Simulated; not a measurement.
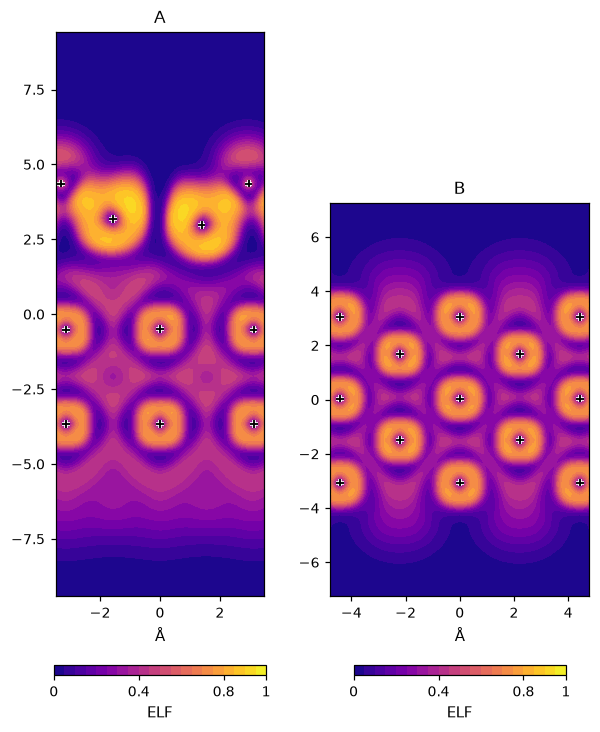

The ELF of 2 systems, each on a plane through atoms (crosses mark nuclei in the plane).

Method: DFT PBE+D3(BJ), scalar-relativistic, plane waves, PAW.

System 1: SiMo20H2Cl2 (slab), the (010) plane of the calculation cell, a cut from vacuum to vacuum. Relaxed with some atoms or directions held in place (force components of up to 1.1 eV/Å remain); computed without spin polarisation.

System 2: Mo (slab), the (11̄0) plane of the calculation cell, a cut from vacuum to vacuum. Relaxed with some atoms or directions held in place (force components of up to 0.9 eV/Å remain); computed without spin polarisation.

```xyz
20
Lattice="6.2604 0.0000 0.0000 0.0000 6.2604 0.0000 0.0000 0.0000 22.2604" Properties=species:S:1:pos:R:3 pbc="T T T"
Mo    1.5651    4.6953    8.0000
Mo    1.5651    1.5651    8.0000
Mo    4.6953    4.6953    8.0000
Mo    4.6953    1.5651    8.0000
Mo    3.1302    3.1302    9.5651
Mo    3.1302    0.0000    9.5651
Mo    0.0000    3.1302    9.5651
Mo    0.0000    0.0000    9.5651
Mo    4.6953    1.5651   11.1011
Mo    4.6953    4.6953   11.1011
Mo    1.5651    1.5651   11.1011
Mo    1.5651    4.6953   11.1011
Mo    0.0000    0.0000   12.7428
Mo    0.0000    3.1302   12.7428
Mo    3.1302    0.0000   12.7428
Mo    3.1302    3.1302   12.7428
Mo    1.5651    4.6953   14.1196
Mo    1.5651    1.5651   14.1196
Mo    4.6953    4.6953   14.1196
Mo    4.6953    1.5651   14.1196
```

Q: Which map belongs to which system?

A: Panel A is system 1, SiMo20H2Cl2: the plane holds Mo, Cl and Si. Si–Cl (2.09 Å): the ELF peaks at about 0.85 between the atoms. Panel B is system 2, Mo: the plane holds Mo. Mo–Mo (2.61 Å): the ELF is about 0.35 at the midpoint.

Timing: of two timed runs behind this (PBE+D3(BJ) relaxation; inputs of 20 to 25 atoms), the shorter needed 74 s of wall time and the longer 21 min, on 4 threads of Arm Neoverse V2. Launch command: `dft run input.yaml --threads 4 --pin off --max-ram 10240MiB --backend cpu --events-out ev --progress --plain --runs-dir out`. The hosts were shared, so the times are rough. The program was a development build.
